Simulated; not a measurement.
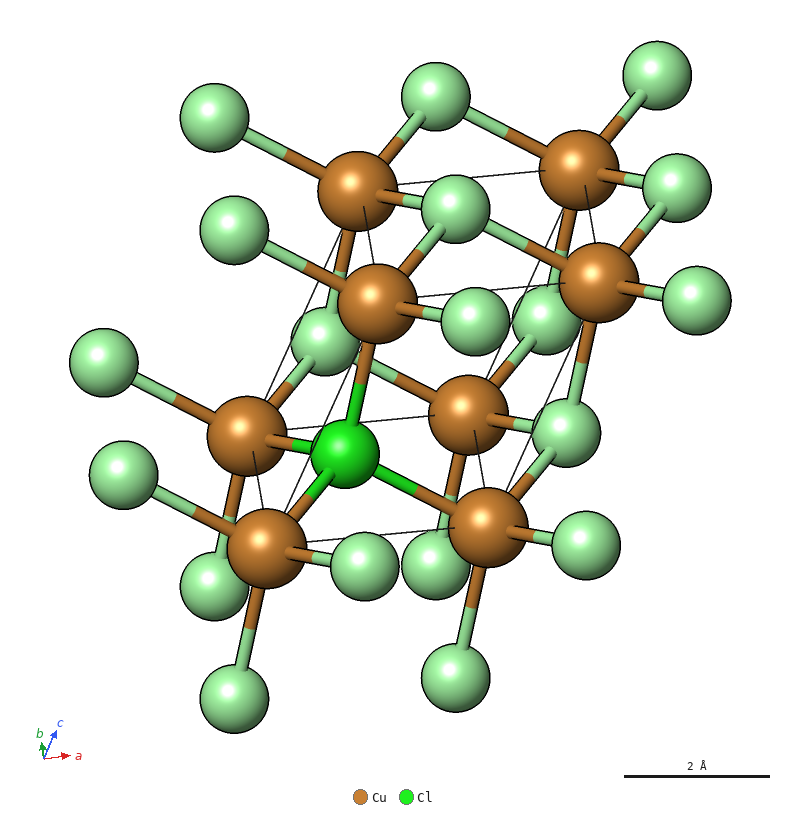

Ball-and-stick representation of a periodic structure, projected from a general direction. The parallelepiped is the simulation cell. Atoms outside the box are added where they are bonded to one inside, in fainter colours.

Here is the input:
```yaml
crystal:
  lattice:
    - [1.8942225345, 1.0936298902, 3.0929518682]
    - [-1.8942225345, 1.0936298902, 3.0929518682]
    - [0.0, -2.1872597805, 3.0929518682]
  atoms:
    - { symbol: Cu, position: [0.9914879551, 0.9914879551, 0.9914879551] }
    - { symbol: Cl, position: [0.2415120449, 0.2415120449, 0.2415120449] }
  host: atoms
kpoints:
  mp_grid: { grid: [6, 6, 6] }
  band_path:
    path:
      - [0.0, 0.0, 0.0]
      - [0.499999999, 0.4999676056, -3.23933e-05]
      - [0.6249919011, 0.6249514095, 0.2499595084]
      - [0.7499757058, 0.3749271174, 0.3749514116]
      - [0.4999838039, 0.4999514106, 0.4999676067]
      - [0.7499838033, 0.4999352144, 0.2499514111]
    npoints: 1
hamiltonian:
  xc:
    exchange: pbe
    correlation: pbe
    exx: { coeff: inverse_dielectric }
scf:
  occupations: { method: fixed }
  n_extra_bands: 4
output:
  forces: true
  stress: true
  eigenvalues: true
```

Run with an electronic-structure code, DFT, dielectric-dependent PBE0 (fraction 1/eps_inf of PBE), plane waves, PAW and these settings: a plane-wave cutoff of 420 eV, a 6×6×6 sampling of the Brillouin zone, no spin polarisation.

What does the calculation say: metal or gapped?

A semiconductor at this level, with a gap of 2.51 eV, direct.

What is the pressure at this volume?

The computed pressure is 2.3 GPa (compressed: it would expand).

It goes back to a structure listed in the Materials Project. Earlier steps of the study may have refined or changed the cell and positions. It was run through an electronic-structure code as a DFT input.

Timing: the run behind this (2 atoms in its input) needed 3.6 min on one NVIDIA H100 GPU, with 2 threads of AMD EPYC 7R13 (Zen 3). The machine was shared with other jobs. The program was a development build.
